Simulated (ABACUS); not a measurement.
## Energy of KF along an even scaling of the cell

System: KF (Fm-3m, 2 atoms in the cell).
Method: Kohn-Sham DFT of a periodic cell, PBE, PseudoDojo NC SR 0.4.1 PBE standard, no spin polarisation (ABACUS 3.10.1).

The 7 runs differ only in the geometry, by an even scaling of the cell at fixed fractional positions. The structure derives from an entry of the Crystallography Open Database.

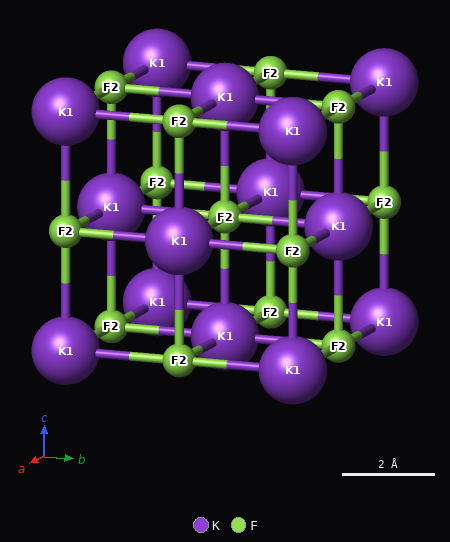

Figure 1. The structure of run 4 (ball-and-stick view of the cell 4 times as large as that of the calculation, set on its symmetry axes, seen slightly off an axis; atoms are numbered from 1 in the order of the input).

**The input of run 4**
```
INPUT_PARAMETERS
suffix              KF
calculation         scf
basis_type          pw
pseudo_dir          ./
symmetry            1
dft_functional      pbe
ecutwfc             84
pseudo_rcut         10
nspin               1
nbands              12
ks_solver           dav
smearing_method     fd
smearing_sigma      0.00367493
scf_thr             1e-08
scf_nmax            100
mixing_type         broyden
mixing_beta         0.7
cal_force           1
cal_stress          1
kpar                4
```

**File STRU of run 4**
```
ATOMIC_SPECIES
K 39.0983 K.upf
F 18.9984 F.upf

LATTICE_CONSTANT
1.8897261246

LATTICE_VECTORS
0.0000000000 2.6718500000 2.6718500000
2.6718500000 0.0000000000 2.6718500000
2.6718500000 2.6718500000 0.0000000000

ATOMIC_POSITIONS
Direct

K
0.0
1
0.0000000000 0.0000000000 0.0000000000 1 1 1

F
0.0
1
0.5000000000 0.5000000000 0.5000000000 1 1 1
```

**File KPT of run 4**
```
K_POINTS
0
Gamma
9 9 9 0 0 0
```

Command:
```bash
OMP_NUM_THREADS=1 mpirun -np 4 abacus > log
```

Lattice vectors (Å) and fractional positions of run 4:
```
   0.000000    2.671850    2.671850
   2.671850    0.000000    2.671850
   2.671850    2.671850    0.000000
K   0.000000  0.000000  0.000000
F   0.500000  0.500000  0.500000
```

Run 2 differs from it as follows:
```diff
-0.0000000000 2.6718500000 2.6718500000
-2.6718500000 0.0000000000 2.6718500000
-2.6718500000 2.6718500000 0.0000000000
+0.0000000000 2.6357394923 2.6357394923
+2.6357394923 0.0000000000 2.6357394923
+2.6357394923 2.6357394923 0.0000000000
```

**Results, with one run withheld**

| run | volume per atom (Å³) | free energy per atom, from the lowest run given (meV) | pressure (GPa) | gap on the mesh (eV) |
| --- | --- | --- | --- | --- |
| 1 | 17.929 | 20.76 | 3.79 | 6.54 |
| 2 | 18.311 | ? | ? | ? |
| 3 | 18.692 | 7.00 | 2.02 | 6.31 |
| 4 | 19.074 | 3.05 | 1.28 | 6.20 |
| 5 | 19.455 | 0.78 | 0.61 | 6.09 |
| 6 | 19.837 | 0.00 | 0.02 | 6.00 |
| 7 | 20.218 | 0.56 | −0.51 | 5.90 |

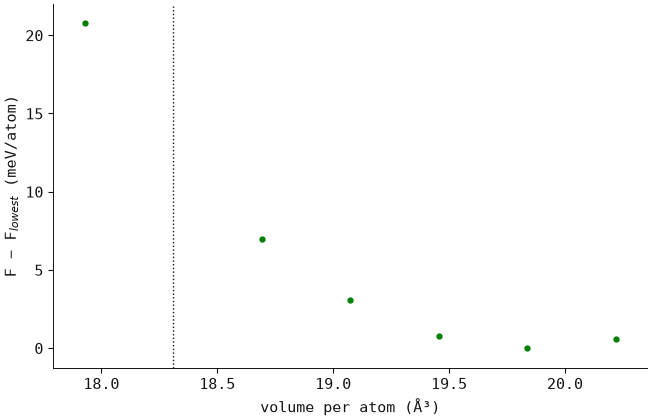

Figure 2. Free energy per atom of the runs given; the dotted line marks run 2.

What should run 2 give?

A cubic polynomial in V^(−2/3) (the Birch–Murnaghan form), fitted to the 6 runs given, misses them by under 0.01 meV per atom. With x = V^(−2/3) − 0.13958 Å⁻², it reads F = 2.2829 + 1423.3 x + 2.2405e+05 x² + 7.1148e+05 x³ (meV per atom). At run 2 it gives 12.82 meV per atom, and the run itself gives 12.83. The slope of the fit gives a pressure −dF/dV of 2.87 GPa there, and the run prints 2.86 GPa. The fit has its minimum at 19.861 Å³ per atom, where V d²F/dV² gives 29 GPa: the bulk modulus at this level, since symmetry fixes the shape and the positions. The gap on the mesh goes, without turning, from 6.54 eV in run 1 to 5.90 eV in run 7; run 2 has 6.42 eV. These are gaps of this functional on this mesh, which can miss the band edges; they aren't the measured gap.

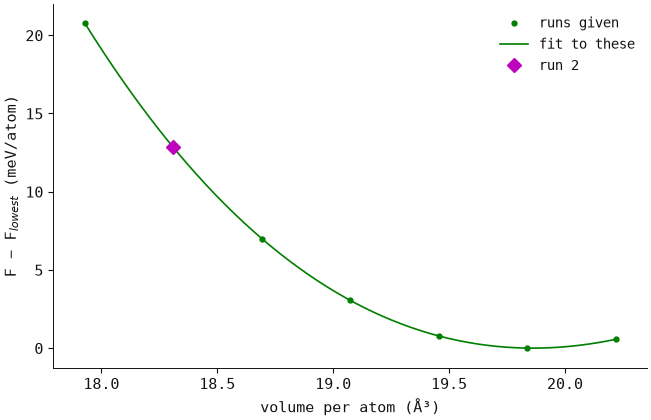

Figure 3. The fit and the withheld run.

**Some lines of the output (run 2)**
```
[...]
       total electron number of element F = 7
 E_Fermi        0.1625909420         2.2121632540
 E_Fermi        0.4612837682         6.2760876424
 E_Fermi        0.4762229418         6.4793455269
 E_Fermi        0.4745658140         6.4567991458
 E_Fermi        0.4181502624         5.6892261885
 E_Fermi        0.4180667040         5.6880893191
 E_Fermi        0.4181764784         5.6895828753
 E_KS(sigma->0) -109.6475839786      -1491.8319140427
 E_Fermi        0.4181450619         5.6891554317
 final etot is -1491.831914 eV
 EFERMI = 5.6891554317 eV
 TOTAL-PRESSURE: 28.559228 KBAR
 !FINAL_ETOT_IS -1491.8319140427165621 eV
```

Cost: 7 timed runs behind this (PBE equation of state; inputs of 2 atoms) took 8.5 to 12 s of wall time each (median 9.9 s), on 4 MPI ranks of Intel Xeon Platinum 8488C (Sapphire Rapids). The hosts were shared, so the times are rough.
